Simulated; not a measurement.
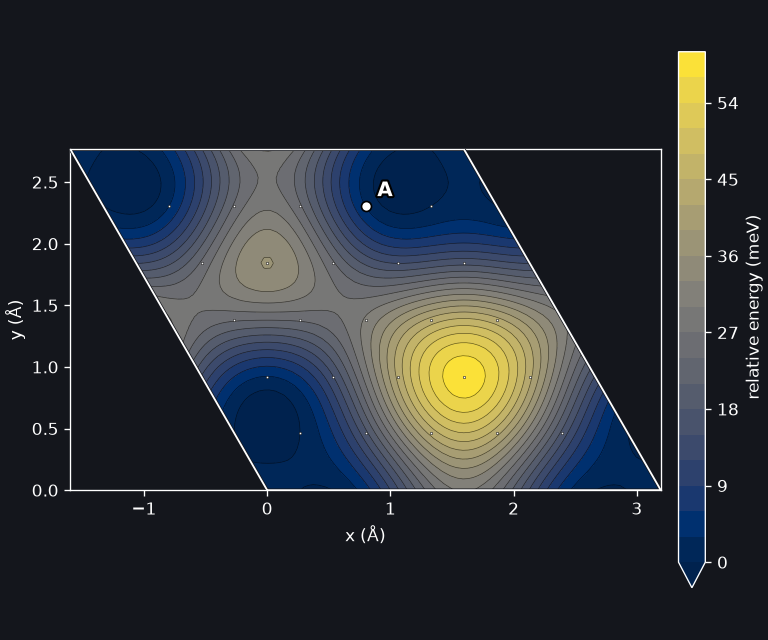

Au on a GaN(111) slab cut from the F-43m phase, its upper half relaxed before the scan (16 atoms of substrate and one adsorbate in a 2 × 2 cell). Au is moved over the surface cell at a fixed height above a rigid substrate; the origin of the map has the adsorbate above N9; the height is held at 2.50 Å. Places are given modulo a cell vector. The map is drawn in real space over the plane of the surface. The grid has 6 × 6 points; 10 points were computed and 26 follow by symmetry. Places are given in fractions of the 1 × 1 surface cell. Energies are in meV, from the lowest grid point. At a fixed height the lowest place need not be the adsorption site. Computed with DFT PBE+D3(BJ), scalar-relativistic, plane waves, PAW. Settings: cutoff 420 eV, k-mesh 6×6×1, gaussian smearing 0.05 eV, spin-polarised.

In the figure: filled contours, dots at the grid points, the outline of one cell of the plane, the point A. Between grid points the surface is interpolated.

> Is A at rest? If not, where is it pushed?

A, at (4/6, 5/6) of the cell vectors, is not a stationary point. The computed force is 0.033 eV/Å in the plane, pointing up and right in the picture (components 0.028 and 0.016 eV/Å).

PAW datasets: the set soft_1.

Timing: the run behind this (17 atoms in its input) took 35 min on 4 threads of Arm Neoverse N1. Launch command: `dft run input.yaml --threads 4 --pin off --max-ram 12288MiB --backend cpu --events-out ev --progress --plain --runs-dir out`. The host was shared, and the program was a development build.
